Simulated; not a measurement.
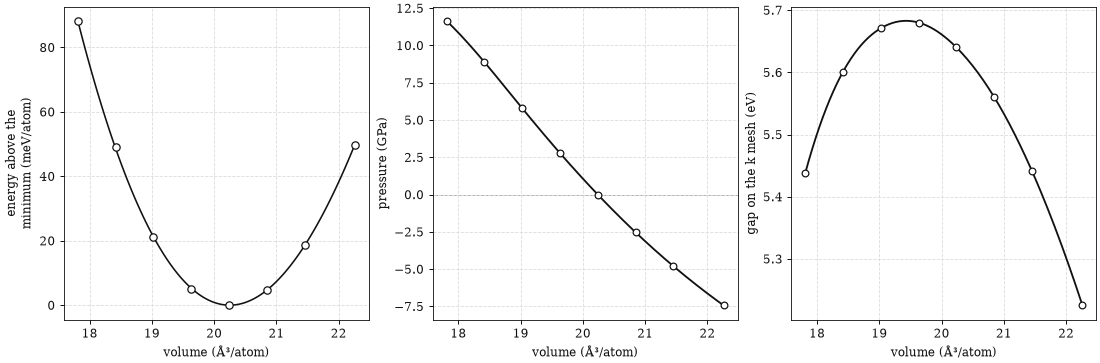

Caption: Energy above the minimum, pressure and gap on the k mesh against volume for SiO₂, space group P-4m2 (No. 115).

A third-order Birch–Murnaghan fit gives V0 = 20.25 Å³/atom, B0 = 87.2 GPa. The energy above the minimum is 88.1 meV/atom at volume 17.809 Å³/atom and 49.8 meV/atom at 22.262 Å³/atom; the lowest computed point is at volume 20.238 Å³/atom (−0.1 meV/atom), and no other minimum shows. The pressure falls from 11.65 GPa at volume 17.809 Å³/atom to −7.44 GPa at 22.262 Å³/atom, and changes sign near 20.24 Å³/atom. The gap on the k mesh stays open and runs from 5.438 eV at volume 17.809 Å³/atom to 5.225 eV at 22.262 Å³/atom, with its largest value, 5.680 eV, at 19.631 Å³/atom.

Calculation: third-order Birch-Murnaghan fit to density functional energies at scaled volumes of the given relaxed cell, shape and atoms relaxed at each volume (as far as symmetry leaves them free); energies count from the fitted minimum; plane waves with PAW datasets, Γ-centred k mesh. Level: LDA, no spin polarisation.

- wave cutoff: 420 eV
- k mesh: 4×4×4
- occupations: Gaussian
- smearing width: 0.02 eV

Cell as given: a = 6.887 Å, b = 6.887 Å, c = 6.400 Å, α = 90.00°, β = 90.00°, γ = 90.00°; 15 atoms.

Keep in mind: pressure derivative unusual; xc potential rough in thin density.

Wall time of the runs with 15 atoms in the input, where recorded: LDA fixed-volume relaxation (7 runs), 34 to 49 s each; LDA cell relaxation, 45 s. They ran on 4 threads of Arm Neoverse V2. Launch command: `dft run input.yaml --threads 4 --pin off --max-ram 10240MiB --backend cpu --events-out ev --progress --plain --runs-dir out`. This isn't a like-for-like benchmark. The hosts were shared with other jobs. The program was a development build.
